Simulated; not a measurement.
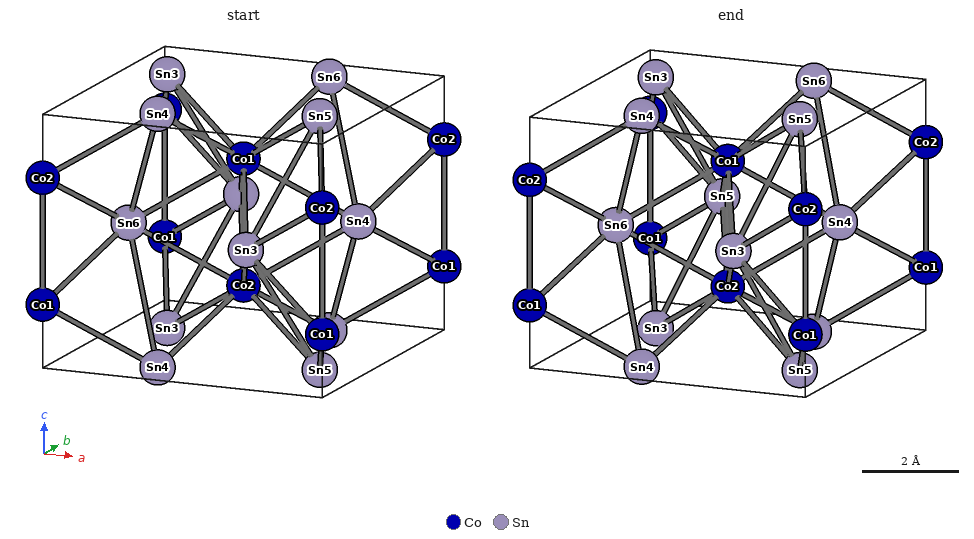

The structure of solid CoSn₂ (set up in I4/mcm) before (left) and after (right) a relaxation, at one scale.

Style: ball-and-stick. Shown: the conventional cell (2 times the calculation's cell), slightly off an axis. Lengths and directions refer to the drawn axes.

Case: relaxed functional: PBEsol.

Theory: DFT PBEsol, scalar-relativistic, plane waves, PAW. Set-up: plane-wave cutoff 420 eV; k-point mesh 8 × 8 × 8; occupations gaussian; smearing width 0.1 eV; no spin polarisation; cell and atoms relaxed; force threshold 0.01 eV/Å; at most 60 steps.

> Summarise the run.

The largest moves relative to the cell, 0.074 Å, are those of Sn3, Sn4, Sn5 and Sn6. Sn6 goes along [1 −1 0]. Co stays in place. The volume changes by −3.7 %, with a = b 6.365 → 6.280 Å (−1.3 %), c 5.457 → 5.398 Å (−1.1 %). Near-neighbour distances that change, for instance: Sn3–Sn5 3.192 → 3.081 Å, Sn3–Sn5 (another image) 2.844 → 2.954 Å, Co1–Sn3 2.759 → 2.702 Å, Co1–Co2 2.729 → 2.699 Å. The space group stays I4/mcm (No. 140). Over 3 accepted moves (5 points after the start) the energy falls by 30.5 meV per atom. Largest force component: 0.62 eV/Å at the start, 0.00011 eV/Å at the end. The pressure goes from −4.09 to 0.00 GPa. The line search rejected the trial step at point 1 of the run, counted from 0. The SCF was repeated once at an unchanged geometry on a basis and grid sized afresh for the cell, which shifted the energy by 0.4 meV per atom at most.

Limits of the set-up: an element that often carries a moment was run without spin polarisation.

Cost: the PBEsol cell relaxation behind this (6 atoms in its input) took 2.5 min of wall time on one thread of Arm Neoverse V1, with a peak memory of 0.56 GiB. Launch command: `dft run input.yaml --threads 1 --pin off --max-ram 2560MiB --backend cpu --events-out ev --progress --plain --runs-dir out`. The host was shared, so the time is rough. The program was a development build.
